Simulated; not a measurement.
System: CaHg, space group Pm-3m (No. 221).

Starting cell:
```xyz
2
Lattice="3.7547 0.0000 0.0000 0.0000 3.7547 0.0000 0.0000 0.0000 3.7547" Properties=species:S:1:pos:R:3 pbc="T T T"
Ca    0.0000    0.0000    0.0000
Hg    1.8773    1.8773    1.8773
```

Method: all atoms of one element of a crystal moved along a line, all else fixed, by plane-wave density functional theory with PAW datasets, free energies less that of the undisturbed cell; scalar-relativistic. Level: PBEsol, no spin polarisation.

wave cutoff 420 eV; k mesh 12×12×12; occupations Gaussian; smearing width 0.15 eV; k shift (0, 0, 0) (mesh steps); start as given; moved element Hg; direction (−1, 0, 0) (Cartesian unit vector).

What does the calculation give for the energy change and force along the direction (sum over moved atoms) against displacement? The displacement takes the values −0.20, −0.10, 0.00, 0.15 Å.

The energy rises on both sides of the starting structure, which is therefore the lowest of these points. The energy change is 0.0386 eV/cell at displacement −0.20 Å and 0.0217 eV/cell at 0.15 Å; the lowest computed point is at displacement 0.00 Å (0.0000 eV/cell), and no other minimum shows. The force along the direction (sum over moved atoms) falls from 0.3869 eV/Å at displacement −0.20 Å to −0.2893 eV/Å at 0.15 Å, and changes sign near 0.00 Å.

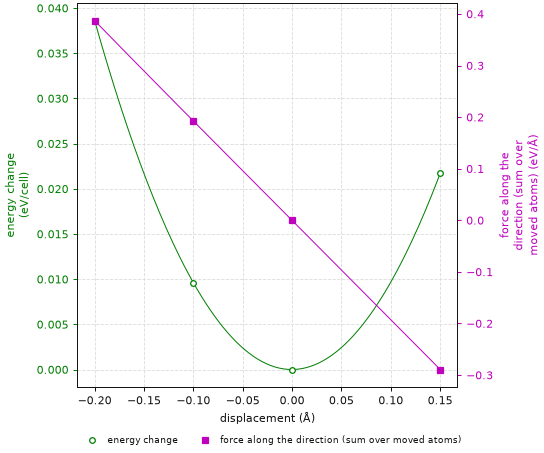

Note: reference crystal is not relaxed.

Run times: 4 of the runs behind this (PBEsol single point; inputs of 2 atoms) took 5.7 to 18 s of wall time each, on one thread (processor not recorded). The program was a development build.
